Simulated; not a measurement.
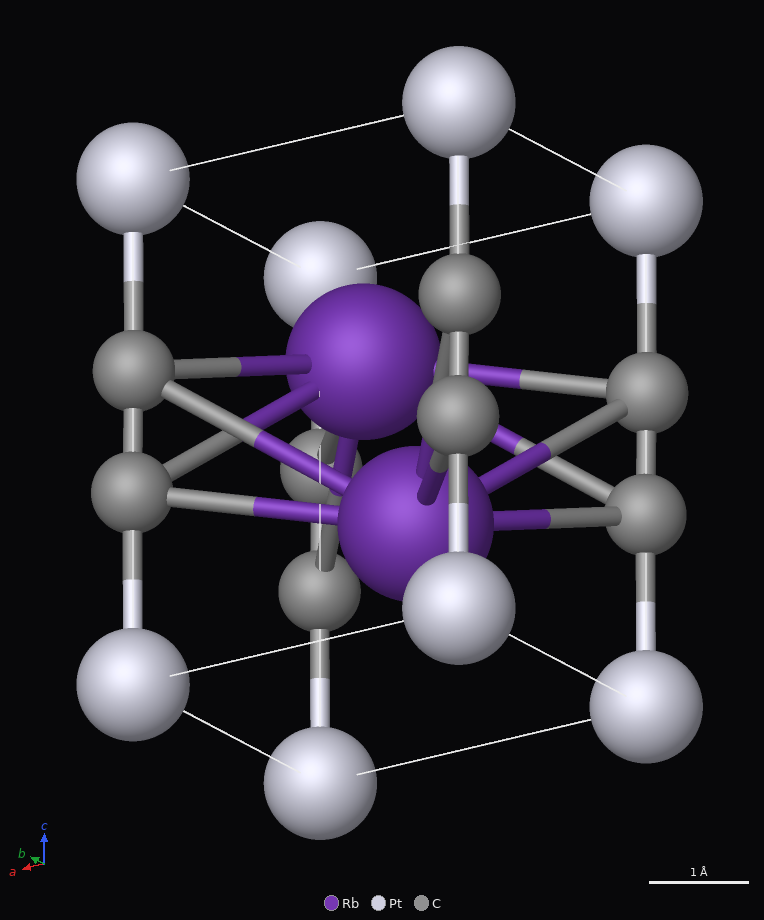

Drawn in the ball-and-stick manner and seen from a general direction. The lines enclose the simulation cell; boundary atoms appear with their images.

The run was set up as follows:
```yaml
crystal:
  lattice:
    - [5.0654062182, 0.0, 0.0]
    - [-2.5327031091, 4.6657843708, 0.0]
    - [0.0, 0.0, 5.2207536427]
  atoms:
    - { symbol: Rb, position: [0.3290822642, 0.6581645284, 0.2826116111] }
    - { symbol: Rb, position: [0.6709177358, 0.3418354716, 0.7173883889] }
    - { symbol: Pt, position: [0.0, 0.0, 0.0] }
    - { symbol: C, position: [-0.0012227265, -0.002445453, 0.6207803542] }
    - { symbol: C, position: [0.0012227265, 0.002445453, 0.3792196458] }
kpoints:
  mp_grid: { grid: [6, 6, 6] }
  band_path:
    path:
      - [0.0, 0.0, 0.0]
      - [0.5, 0.0, 0.0]
      - [0.3333333333, 0.3333333333, 0.0]
      - [0.0, 0.0, 0.5]
      - [0.5, 0.0, 0.5]
      - [0.3333333333, 0.3333333333, 0.5]
      - [0.0, 0.5, 0.5]
    npoints: 1
hamiltonian:
  xc: r2scan
scf:
  occupations: { method: fixed }
  n_extra_bands: 5
output:
  forces: true
  stress: true
  eigenvalues: true
```
Run as:
```sh
dft run input.yaml --threads 4 --pin off --max-ram 4608MiB --backend cpu --events-out ev --progress --plain --runs-dir out
```

Electronic-structure method: DFT, r2SCAN, plane waves, PAW. Parameters: 500 eV cutoff, k-points on a 6×6×6 grid, no spin polarisation.

**Is the electronic structure metallic or gapped?**

A semiconductor at this level, with a gap of 1.33 eV, indirect, though the smallest direct gap is only 1 meV larger.

**What is the pressure at this volume?**

The computed pressure is 1.5 GPa (compressed: it would expand). The stress isn't hydrostatic: its largest component is 2.7 GPa in size.

The structure comes from a structure listed in the Materials Project. The cell was then strained or its atoms displaced on purpose. A calculation with the program used it as input.

Time and hardware: the r2SCAN single point behind this (5 atoms in its input) needed 4.6 s (wall time) on 4 threads of Intel Xeon 6975P-C (Granite Rapids), with a peak memory of 0.85 GiB. The host was shared, and the program was a development build.
